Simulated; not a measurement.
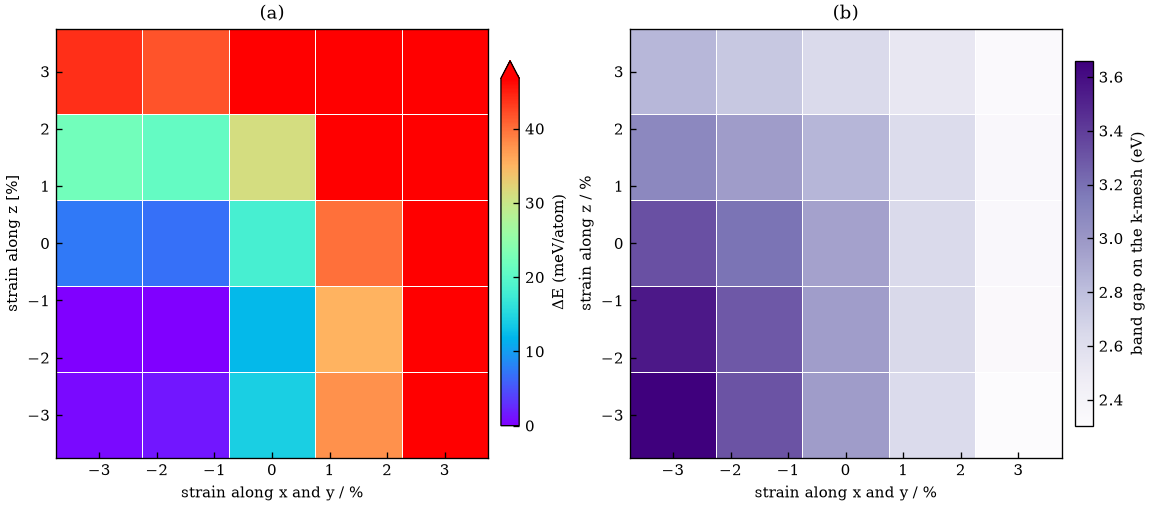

MgO (P-6m2, No. 187; 2 atoms in the cell). 
- The cell is strained homogeneously, by one strain along x and y and another along z, with fractional coordinates fixed (x along [1 0 0], z along [0 0 1] of the conventional cell).
- The first coordinate is: strain along x and y; the second: strain along z.
- The scan uses a 5 × 5 grid.
- All energies are given in meV/atom relative to the lowest grid point.
- The reference cell is the one listed in the database, not relaxed at this level.
- All numbers below come from DFT LDA, scalar-relativistic, plane waves, PAW. Settings: cutoff 420 eV, k-mesh 9×9×8 in the order of the run's cell vectors, gaussian smearing 0.05 eV, no spin polarisation.

Panel (a) is the energy; panel (b) is the computed band gap on the k-mesh, in eV.

The picture shows one coloured cell a grid point, one colour for all values above the top of the scale.

### How does the band gap on the k-mesh vary over the map, and what is it at the lowest grid point?

It runs from 2.30 eV at strain along x and y = 3.0 %, strain along z = −3.0 % to 3.66 eV at strain along x and y = −3.0 %, strain along z = −3.0 %. At the lowest grid point, strain along x and y = −3.0 %, strain along z = −1.5 %, it is 3.55 eV. That point lies on the edge of the scan.

```
strain along z ↓, strain along x and y →  −3.0  −1.5   0.0   1.5   3.0
                                     3.0  2.84  2.75  2.65  2.53  2.33
                                     1.5  3.09  2.97  2.85  2.63  2.35
                                     0.0  3.32  3.19  2.95  2.65  2.35
                                    −1.5  3.55  3.29  2.97  2.65  2.34
                                    −3.0  3.66  3.31  2.97  2.63  2.30
```
